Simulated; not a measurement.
# Ca2Bi (I4/mmm): reference runs

How does Ca2Bi come out in PBE? The cell is run as given and disturbed.

Everything below comes from runs of the program. Logs are shortened: lines on timing, memory, paths and dates and some standing lists are left out, and cuts for length are marked.

### 1 Starting point

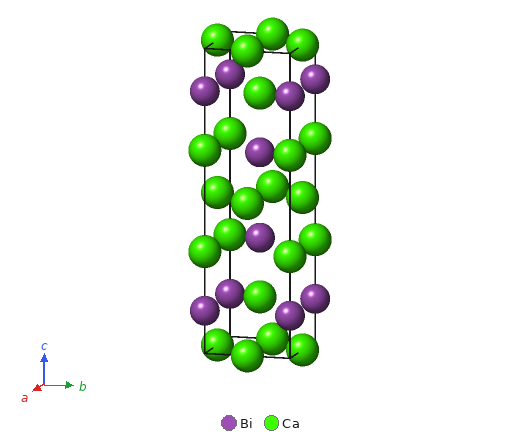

The structure, seen slightly off an axis (bismuth purple, calcium green).

### 2 Single point, PBE

File input.yaml:

```yaml
crystal:
  lattice:
    - [-2.36, 2.36, 8.27]
    - [2.36, -2.36, 8.27]
    - [2.36, 2.36, -8.27]
  atoms:
    - { symbol: Bi, position: [0.86, 0.86, 0.0] }
    - { symbol: Bi, position: [0.14, 0.14, 0.0] }
    - { symbol: Ca, position: [0.666, 0.666, 0.0] }
    - { symbol: Ca, position: [0.334, 0.334, 0.0] }
    - { symbol: Ca, position: [0.0, 0.5, 0.5] }
    - { symbol: Ca, position: [0.5, 0.0, 0.5] }
hamiltonian:
  xc: pbe
  pseudopotentials: { kind: paw }
kpoints:
  mp_grid: { grid: [8, 8, 8] }
scf:
  occupations: { method: fermi_dirac, width: 0.05 }
output:
  forces: true
  stress: true
  eigenvalues: true
  write_density: true
  write_potential: true
  elf: true
  volumetric_format: npy
```

Potentials or basis: built-in PAW.

The run is started by

```sh
$ dft run input.yaml --threads 2 --pin off --max-ram 5120MiB --backend cpu --events-out ev --progress --plain --runs-dir out
```

Output:

```text
Warning: RAYON_NUM_THREADS=2 ignored (pool sized by the plan → 2); use --threads N
basis.fft_grid_basis auto: the FFT boxes are laid along the combinations [[1, -1, 0], [0, 1, 0], [1, 0, 1]] of the cell's own vectors, 6.675, 8.918 and 4.720 Å long. The dense box has 45×60×32 points. Along the cell's own vectors, as sized, it would have 60×60×60, 2.50 times as many. Of the 16 symmetry operations that the crystal satisfies within crystal.symmetry.tolerance (time reversal apart; of a slab, those that keep its plane) the dense box along the cell's own vectors carries 16, and the one as laid loses 14 of those. basis.fft_grid_basis: typed keeps the cell's own vectors: state it where this run's energies or levels are differenced outside the engine with another run's, or held beside a run that keeps those vectors. Those combinations have planes normal to reciprocal vector 3, as the cell's own vectors have. Each planar average written beside output.write_density, output.write_potential has a row for each plane of the box: 32. The volumetric files lie along those combinations, not along the cell's own vectors: a cube or XSF file states them, and fields.json those of NumPy files.
Engine: dft, aarch64-unknown-linux-gnu
Pseudopotentials: kind: paw
Pseudopotential: Bi, paw, valence charge 15, recommended cutoff 420 eV (normal), Bi.paw
Pseudopotential: Ca, paw, valence charge 10, recommended cutoff 420 eV (normal), Ca.paw
Functional definition: PBE
  parameter kappa = 0.804
  parameter beta = 0.06672455060314922
  exchange = pbe_x(kappa = kappa, mu = beta*pi^2/3)
  correlation = pbe_c(beta = beta)
Crystal: 6 atoms, lattice volume = 184.242 Å³
Basis set: ecut = 420 eV, 3587 PW (Γ), FFT grids on a1−a2, a2, a1+a3, exchange–correlation on 90×120×64 points (8 copies of the dense FFT grid, shifted against one another)
Bands: 42, of which v1, the nominal top of the filled ones, is band 35 counted from 1 (34 counted from 0)
Symmetry: 16 space group operations
Space group: I4/mmm (ITA 139), of the structure as read, at distance tolerance 5.7e-5 Å
k-points: 59 of 512
Non-local potential: Bi, projectors of the file, l = 0: 2, l = 1: 2, l = 2: 2, l = 3: 2
Non-local potential: Ca, projectors of the file, l = 0: 3, l = 1: 2, l = 2: 2
PAW form: soft (Blöchl's): semilocal exchange-correlation on the pseudo side does not see the compensation charge
PAW one-centre angular grid: Bi, 590 points (default); XC on 64 Gauss nodes
PAW one-centre angular grid: Ca, 110 points (default); XC on 64 Gauss nodes
Initial density: superposition of atomic densities (neutral atoms: chi_scale 0, normalization atom), corrected by the library's trained network
Initial wavefunctions: pseudopotential atomic-orbital guess
Functional: x = pbe(κ = 0.804, μ = 0.2195149727645171), c = pbe(β = 0.06672455060314922)
SCF iter   1: F=—  HF=-32064.965226 eV  |F-HF|=—  |Δ(HF+E_count)|=         —  Δρ=1.46e-3  dr2=7.53e-3  ethr=1.77e-3  ⟨swp⟩=11.6  Hψ=12782  notcnv=0
preconditioner: auto → Resta (q_TF=auto, 2.322 Å⁻¹)  ε∞=5.4  [insulator: Δε(μ)=0.129 eV  Ē_g=5.513 eV  σ=0.050 eV  W_gap=0.51  n_scr=42 (ndim 8)  ℏωp=11.6 eV  f_vac=0.000  D(μ)=0.91/eV (n_scr^D=2)  ε∞_Penn≈5.4]
SCF iter   2: F=—  HF=-32064.969268 eV  |F-HF|=—  |Δ(HF+E_count)|=   4.04e-3  Δρ=9.57e-4  dr2=3.05e-3  ethr=1.08e-5  ⟨swp⟩=3.1  Hψ=5455  notcnv=0  defer=1
SCF iter   3: F=—  HF=-32064.969256 eV  |F-HF|=—  |Δ(HF+E_count)|=   1.16e-5  Δρ=3.96e-4  dr2=7.64e-4  ethr=4.35e-6  ⟨swp⟩=2.0  Hψ=2993  notcnv=0  defer=1
SCF iter   4: F=—  HF=-32064.969240 eV  |F-HF|=—  |Δ(HF+E_count)|=   1.63e-5  Δρ=1.47e-4  dr2=8.12e-5  ethr=1.09e-6  ⟨swp⟩=2.0  Hψ=2878  notcnv=0  defer=1
SCF iter   5: F=—  HF=-32064.969341 eV  |F-HF|=—  |Δ(HF+E_count)|=   1.02e-4  Δρ=5.92e-5  dr2=3.32e-5  ethr=1.16e-7  ⟨swp⟩=2.0  Hψ=4281  notcnv=0  defer=1
SCF iter   6: F=—  HF=-32064.969337 eV  |F-HF|=—  |Δ(HF+E_count)|=   4.49e-6  Δρ=1.23e-5  dr2=5.63e-7  ethr=4.74e-8  ⟨swp⟩=2.0  Hψ=2878  notcnv=0  defer=1
SCF iter   7: F=—  HF=-32064.969337 eV  |F-HF|=—  |Δ(HF+E_count)|=   1.28e-7  Δρ=4.56e-6  dr2=1.03e-7  ethr=1.43e-10  ⟨swp⟩=14.0  Hψ=19648  notcnv=0
SCF iter   8: F=-32064.969337 eV  HF=-32064.969337 eV  |F-HF|=5.53e-9  |Δ(HF+E_count)|=   1.24e-8  Δρ=1.36e-6  dr2=1.15e-8  ethr=1.43e-10  ⟨swp⟩=8.9  Hψ=14321  notcnv=0
SCF 1 converged in 8 iterations: F = -32064.969337 eV  dr2 = 1.15e-8
SCF converged after 8 iterations
Free energy (F): -32064.969337 eV
Harris-Foulkes:  -32064.969337 eV  (|F-HF|=5.53e-9)
Internal energy: -32064.961124 eV  (E = F + TS)
E sigma→0 (E₀):  -32064.965231 eV
Entropy (-TS):   -0.008213 eV (-1.369 meV/atom)
Fermi energy:    8.771886 eV
--- Per-component energies (eV) ---
  E_band       = -766.455166
  E_kinetic    = 1725.286233
  E_local      = -6125.428725  (includes V_loc(G=0)·N_el)
  E_nonlocal   = 1369.540383
  E_hartree    = 2035.755817
  E_xc         = -852.528645
  E_vxc        = -975.380432  (∫ρ·V_xc dr)
  E_paw        = -24761.729914  (= ΣΔE_a)
  E_vpaw       = -831.984154  (= ΣTr[D̂ρ^β])
  E_aug_tail   = -0.000906  (compensation charges beyond the density's cutoff)
  E_ewald      = -5455.855365
  E_smearing   = -0.008213  (= −TS)
  E_closure    = 0.000000  (closes the sum)
  Σ components = -32064.969337   (vs F -32064.969337, Δ=0.00e0)
--- Forces (eV/Å), atoms counted from 1 ---
  atom   1  Bi     0.00000000    -0.00000000     0.09053242
  atom   2  Bi     0.00000000    -0.00000000    -0.09053242
  atom   3  Ca    -0.00000000     0.00000000     0.47682514
  atom   4  Ca    -0.00000000    -0.00000000    -0.47682514
  atom   5  Ca     0.00000000     0.00000000     0.00000000
  atom   6  Ca     0.00000000     0.00000000     0.00000000
  max |Σ_I F_I| component: 1.67e-16 eV/Å
--- Stress (GPa, compression-positive) ---
        3.255510      -0.000000       0.000000
       -0.000000       3.255510       0.000000
        0.000000       0.000000       3.466152
  P = ⅓ Tr σ = 3.3257 GPa (33.257 kbar)
--- Band table (eV; the first three rows and the last of 59) ---
  k-point 0: bands = ["-32.8179", "-32.8151", "-32.5061", "-32.4377", "-13.8623", "-13.8573", "-13.8482", "-13.8482", "-13.8430", "-13.8430", "-13.7093", "-13.7093", "-13.5475", "-13.5329", "-13.3882", "-13.3882", "-13.2801", "-13.2791", "-13.2705", "-13.2699", "-13.2699", "-13.2688", "-13.2580", "-13.2180", "-13.2143", "-13.2143", "-2.0572", "-1.5922", "4.9936", "7.2660", "7.4121", "7.4121", "7.6793", "8.0087", "8.0087", "9.5470", "9.7204", "9.7800", "9.9373", "10.3206", "10.3206", "10.4906"]
  k-point 1: bands = ["-32.8175", "-32.8152", "-32.5011", "-32.4426", "-13.8686", "-13.8685", "-13.8551", "-13.8523", "-13.8485", "-13.8409", "-13.7117", "-13.6665", "-13.5485", "-13.5384", "-13.4351", "-13.3809", "-13.2748", "-13.2710", "-13.2685", "-13.2671", "-13.2646", "-13.2587", "-13.2575", "-13.2205", "-13.2163", "-13.2158", "-1.9595", "-1.5551", "5.1818", "6.6577", "6.8808", "7.1099", "7.4372", "7.6318", "8.1943", "9.7754", "9.8845", "10.0407", "10.1946", "10.4056", "10.6099", "10.8953"]
  k-point 2: bands = ["-32.8167", "-32.8153", "-32.4889", "-32.4546", "-13.8869", "-13.8783", "-13.8628", "-13.8610", "-13.8483", "-13.8400", "-13.7248", "-13.5579", "-13.5545", "-13.5527", "-13.5444", "-13.3607", "-13.2735", "-13.2702", "-13.2650", "-13.2644", "-13.2521", "-13.2465", "-13.2428", "-13.2313", "-13.2190", "-13.2132", "-1.7359", "-1.4929", "5.6740", "5.9332", "6.3538", "6.6265", "6.6593", "7.4475", "8.3936", "9.7445", "9.9517", "10.0226", "10.2082", "10.9181", "11.3553", "11.4536"]
  k-point 58: bands = ["-32.8174", "-32.8157", "-32.5061", "-32.4377", "-13.8830", "-13.8548", "-13.8548", "-13.8327", "-13.8327", "-13.8288", "-13.7143", "-13.7143", "-13.5586", "-13.5328", "-13.3866", "-13.3866", "-13.2800", "-13.2792", "-13.2753", "-13.2710", "-13.2710", "-13.2696", "-13.2502", "-13.2174", "-13.2135", "-13.2135", "-1.8393", "-1.8331", "5.4340", "6.4648", "7.5532", "7.5532", "7.7467", "7.7826", "7.7826", "9.1355", "9.9601", "10.0673", "10.1801", "10.4289", "10.7521", "10.7521"]
```

Run time: 20 s. Hardware: 2 threads of Arm Neoverse V1, shared host; peak memory 0.65 GiB.

Results:

- Free energy: -32064.9693 eV
- Pressure: 3.3 GPa
- Largest force: 0.477 eV/Å
- Band gap on the k mesh: none (metal or under the smearing width)

Forces on the atoms (eV/Å):
```
Bi   0.000  0.000  0.091
Bi   0.000  0.000 -0.091
Ca   0.000  0.000  0.477
Ca   0.000  0.000 -0.477
Ca   0.000  0.000  0.000
Ca   0.000  0.000  0.000
```

Stress tensor (GPa, compression positive):
```
3.26 0.00 0.00
0.00 3.26 0.00
0.00 0.00 3.47
```

Levels at points of the mesh, in eV from the Fermi level:
```
              k point  band 31  band 32  band 33  band 34  band 35  band 36  band 37  band 38  band 39  band 40
   (0.00, 0.00, 0.00)    -1.36    -1.36    -1.09    -0.76    -0.76     0.78     0.95     1.01     1.17     1.55
  (0.00, 0.00, -0.50)    -2.59    -2.08    -2.05    -1.72    -0.16    -0.02     0.17     1.16     1.30     1.94
  (0.00, -0.50, 0.00)    -2.45    -1.64    -1.39    -1.27    -0.41     1.18     1.24     1.62     1.71     2.34
(-0.50, -0.50, -0.50)    -1.22    -1.22    -1.03    -0.99    -0.99     0.36     1.19     1.30     1.41     1.66
```

The maps below are laid out on the conventional cell.

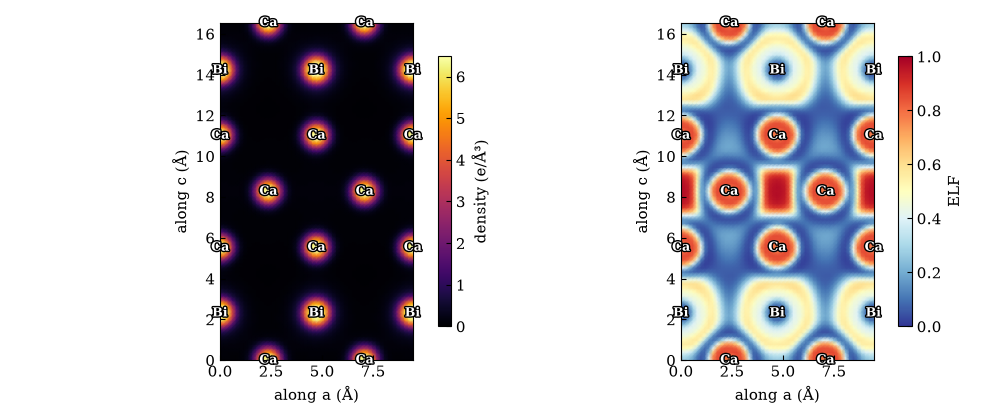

Density (left) and ELF (right) in the ac plane at y = 0.000 (fractional), which holds Bi and Ca. Only atoms in the plane are labelled; the density scale stops at 6.48 e/Å³. Both are smooth PAW fields of the valence electrons: close to the nuclei they are not physical.

ELF peaks at 0.97 between the atoms, 2.2 Å from Ca; 0.62 beside Bi, off the lines to its neighbours, 1.6 Å from Bi.

Caveat: spin-orbit coupling is left out, which moves the levels of the heavy elements.

### 3 Single point, PBE (atoms moved at random, drawn with an rms of 0.05 Å)

File input.yaml:

```yaml
crystal:
  lattice:
    - [-2.36, 2.36, 8.27]
    - [2.36, -2.36, 8.27]
    - [2.36, 2.36, -8.27]
  atoms:
    - { symbol: Bi, position: [0.874135, 0.86261, 0.012773] }
    - { symbol: Bi, position: [0.144158, 0.137746, 0.001861] }
    - { symbol: Ca, position: [0.679307, 0.672722, 0.017375] }
    - { symbol: Ca, position: [0.32691, 0.337403, 0.001313] }
    - { symbol: Ca, position: [0.010826, 0.491889, 0.502659] }
    - { symbol: Ca, position: [0.497212, 0.001168, 0.498175] }
hamiltonian:
  xc: pbe
  pseudopotentials: { kind: paw }
kpoints:
  mp_grid: { grid: [8, 8, 8] }
scf:
  occupations: { method: fermi_dirac, width: 0.05 }
output:
  forces: true
  stress: true
  eigenvalues: true
  write_density: true
  write_potential: true
  elf: true
  volumetric_format: npy
```

Potentials or basis: built-in PAW.

The run is started by

```sh
$ dft run input.yaml --threads 2 --pin off --max-ram 5120MiB --backend cpu --events-out ev --progress --plain --runs-dir out
```

Run time: 2.1 min. Hardware: 2 threads of Arm Neoverse V1, shared host; peak memory 1.4 GiB.

Results (log left out):

| Quantity | Value |
| --- | --- |
| Free energy | -32064.9723 eV |
| Pressure | 3.4 GPa |
| Largest force | 0.449 eV/Å |
| Band gap on the k mesh | none (metal or under the smearing width) |

Forces on the atoms (eV/Å):
```
Bi  -0.007 -0.213 -0.071
Bi   0.040  0.048 -0.124
Ca  -0.068 -0.077  0.437
Ca  -0.050  0.195 -0.287
Ca   0.178 -0.233  0.023
Ca  -0.093  0.280  0.023
```

Stress tensor (GPa, compression positive):
```
 3.28 -0.02  0.05
-0.02  3.27 -0.02
 0.05 -0.02  3.61
```

Levels at points of the mesh, in eV from the Fermi level:
```tsv
k point	band 31	band 32	band 33	band 34	band 35	band 36	band 37	band 38	band 39	band 40
(0.00, 0.00, 0.00)	-1.39	-1.39	-1.12	-0.81	-0.81	0.75	0.97	1.02	1.17	1.56
(0.00, 0.00, -0.50)	-2.61	-2.12	-2.09	-1.75	-0.16	-0.03	0.18	1.13	1.31	1.91
(0.00, -0.50, 0.00)	-2.47	-1.65	-1.40	-1.28	-0.39	1.14	1.22	1.63	1.72	2.34
(0.00, -0.50, -0.50)	-2.50	-1.67	-1.41	-1.28	-0.37	1.15	1.20	1.64	1.70	2.38
(-0.50, 0.00, 0.00)	-2.46	-1.64	-1.41	-1.28	-0.41	1.14	1.25	1.62	1.73	2.30
(-0.50, 0.00, -0.50)	-2.48	-1.67	-1.40	-1.28	-0.39	1.14	1.22	1.63	1.72	2.35
(-0.50, -0.50, 0.00)	-2.61	-2.12	-2.09	-1.75	-0.16	-0.03	0.18	1.13	1.31	1.91
(-0.50, -0.50, -0.50)	-1.26	-1.26	-1.05	-1.01	-1.01	0.36	1.20	1.31	1.39	1.67
```

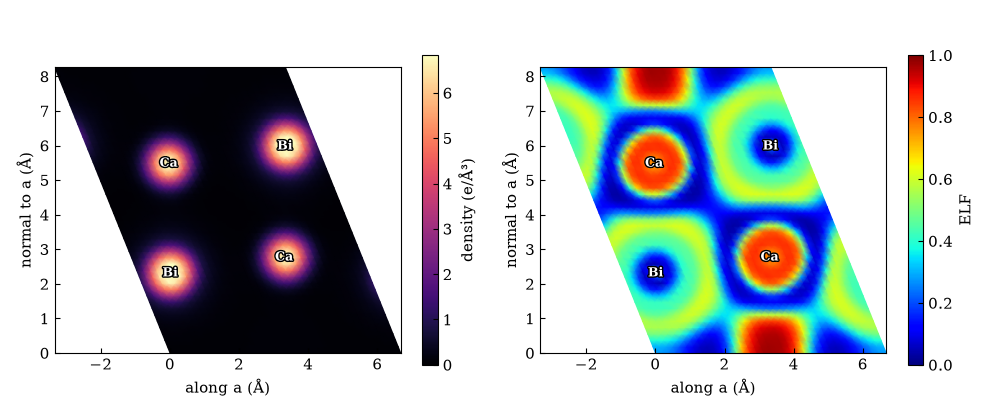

Density (left) and ELF (right) in the ab plane at z = 0.001 (fractional), which holds Bi and Ca. Only atoms in the plane are labelled; the density scale stops at 6.83 e/Å³. Both are smooth PAW fields of the valence electrons: close to the nuclei they are not physical.

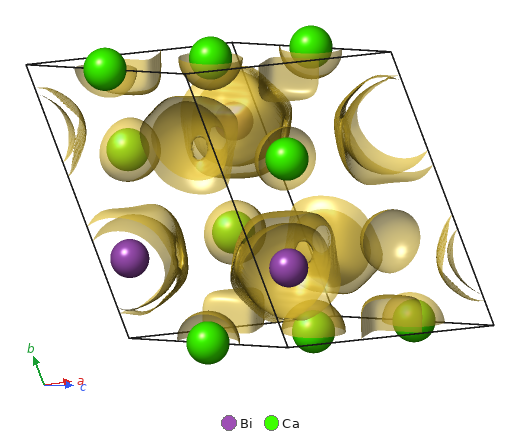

Surface of ELF = 0.56, just under the lower of the main maxima, in one cell; it is cut at the cell's faces.

Maxima of ELF: 0.97 between the atoms, 2.2 Å from Ca; 0.62 beside Bi, off the lines to its neighbours, 1.6 Å from Bi; 0.62 on the Bi–Ca line, 1.5 Å from Bi.

Caveat: spin-orbit coupling is left out, which moves the levels of the heavy elements.
